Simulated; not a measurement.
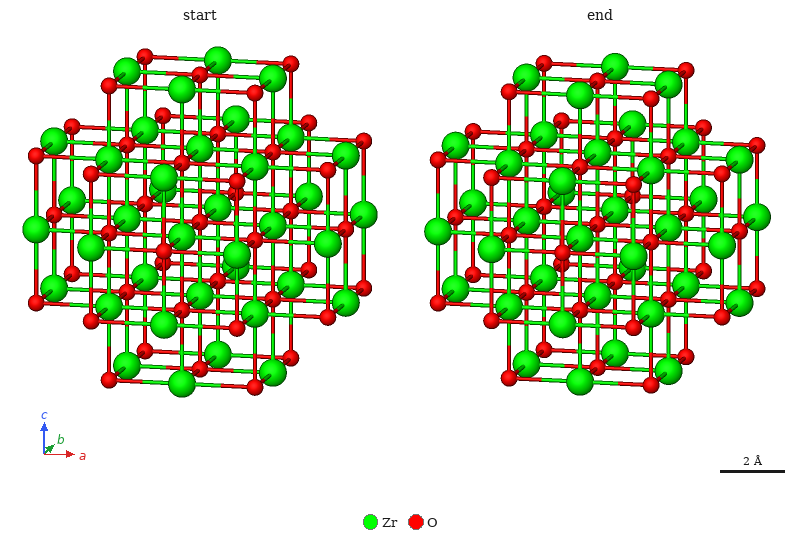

The structure of crystalline ZrO (a generated structure, set up in Fm-3m) (coarse preliminary run) before (left) and after (right) a relaxation, at one scale.

Style: ball-and-stick. Shown: the conventional cell (4 times the calculation's cell), slightly off an axis. Lengths and directions refer to the drawn axes.

Case: S → O on all its sites, cell and atoms relaxed.

The calculation used an electronic-structure code, DFT PBE, scalar-relativistic, plane waves, PAW. Set-up: plane-wave cutoff 420 eV; k-point mesh 8 × 8 × 8; occupations gaussian; smearing width 0.1 eV; no spin polarisation; cell and atoms relaxed; force threshold 0.05 eV/Å; at most 60 steps.

Summarise the run.

The atoms keep their places relative to the cell (all moves are under 0.005 Å). The volume changes by −7.8 %, with a = b = c 4.728 → 4.602 Å (−2.7 %). Some distances before and after: Zr–Zr 3.343 → 3.254 Å, O–Zr 2.364 → 2.301 Å. The space group stays Fm-3m (No. 225). After 3 accepted moves (5 points after the start) the energy has fallen by 45.4 meV per atom. All forces vanish by symmetry, so only the cell relaxes. Pressure: −13.48 GPa at the start and −0.09 GPa at the end. At 2 points the geometry stayed and the basis and grid were re-selected for the new cell (energy shift of 1.8 meV per atom at most each time). The run took roughly 4 core-seconds on a shared host.
